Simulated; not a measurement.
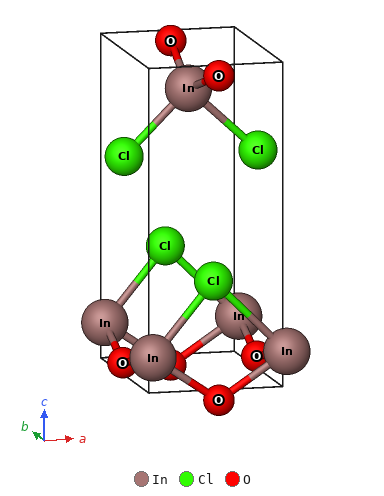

A ball-and-stick rendering, viewed slightly off an axis. Atoms at the boundary of the conventional unit cell (the box) are drawn once for each face, edge or corner they touch.

Cell: a = 3.48 Å, b = 4.09 Å, c = 8.28 Å, α = 90.00°, β = 91.17°, γ = 90.00°.

Bonds shown: Cl–In up to 3.00 Å, In–O up to 2.70 Å (cut-off distances).

Find the formula by counting the atoms in the cell.

Answer. InClO. The cell holds 2 In, 2 Cl, 2 O, counting shared atoms by their share.

Determine the space group.

Answer. Pm (No. 6).

Give the coordination environment of Cl.

Answer. Two In in a bent arrangement at about 2.3 to 2.7 Å.

How do the bonded atoms link up through the crystal?

Answer. The contacts within bonding distance build InClO layers parallel to (001).

Starting structure: a structure listed in the Materials Project. The cell was then strained or its atoms displaced on purpose. It went into a calculation with the program.

At this level of theory the cell isn't at rest (compressed, at 6 GPa and force components up to 1.7 eV/Å), so its distances can differ from those at equilibrium, the more so the softer the solid.

The PBEsol single point behind this (6 atoms in its input) took 54 s of wall time on one thread (processor not recorded). The program was a development build.
